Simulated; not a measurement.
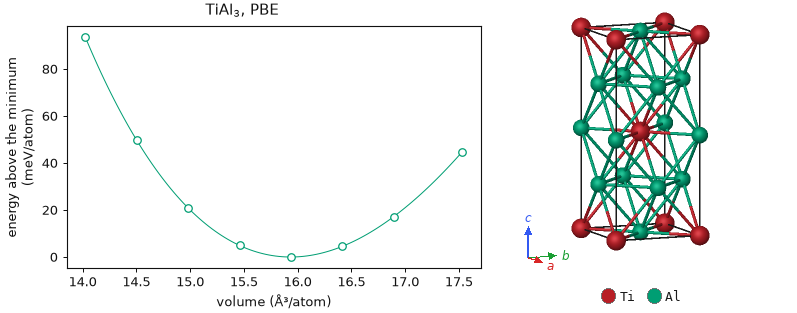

Plotted: energy above the minimum against volume for TiAl₃, space group I4/mmm (No. 139). The conventional cell is drawn beside the plot.

Starting cell:
```yaml
crystal:
  lattice:
    - [-1.92267, 1.92267, 4.31140]
    - [1.92267, -1.92267, 4.31140]
    - [1.92267, 1.92267, -4.31140]
  atoms:
    - { symbol: Ti, position: [0.00000, 0.00000, 0.00000] }
    - { symbol: Al, position: [0.50000, 0.50000, 0.00000] }
    - { symbol: Al, position: [0.75000, 0.25000, 0.50000] }
    - { symbol: Al, position: [0.25000, 0.75000, 0.50000] }
```

Computed with an electronic-structure code: third-order Birch-Murnaghan fit to density functional energies at scaled volumes of the given relaxed cell, shape and atoms relaxed at each volume (as far as symmetry leaves them free); energies count from the fitted minimum; plane waves with PAW datasets, Γ-centred k mesh. Level: PBE, no spin polarisation.

- wave cutoff: 420 eV
- k mesh: 16×16×16
- occupations: Gaussian
- smearing width: 0.1 eV

This calculation gives: equilibrium volume 15.93 Å³/atom and bulk modulus 106 GPa.

Now the level changes from PBE to r2SCAN. The second calculation uses wave cutoff 500.0 eV. What happens?

The equilibrium volume falls from 15.93 to 15.65 Å³/atom (−1.8 %) and the bulk modulus rises from 106 to 115 GPa (+8.5 %).

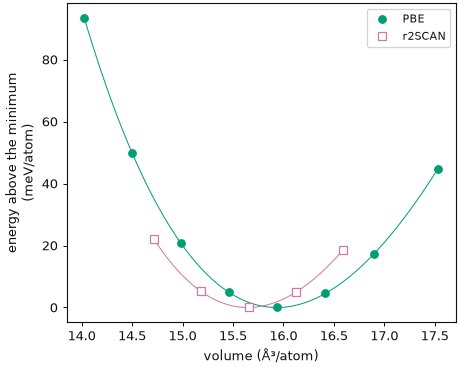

The two results together.

V0 and the bulk modulus come from third-order Birch–Murnaghan fits.

Wall time of the runs with 4 atoms in the input, where recorded: PBE fixed-volume relaxation (7 runs), 38 to 82 s each; PBE cell relaxation, 82 s; r2SCAN fixed-volume relaxation (4 runs), 1.7 to 3 min each; r2SCAN cell relaxation, 2.6 min. They ran on one thread of Arm Neoverse V1 or Arm Neoverse V2. The times give a sense of scale, and aren't a controlled comparison. The hosts were shared, so the times are rough. The program was a development build.
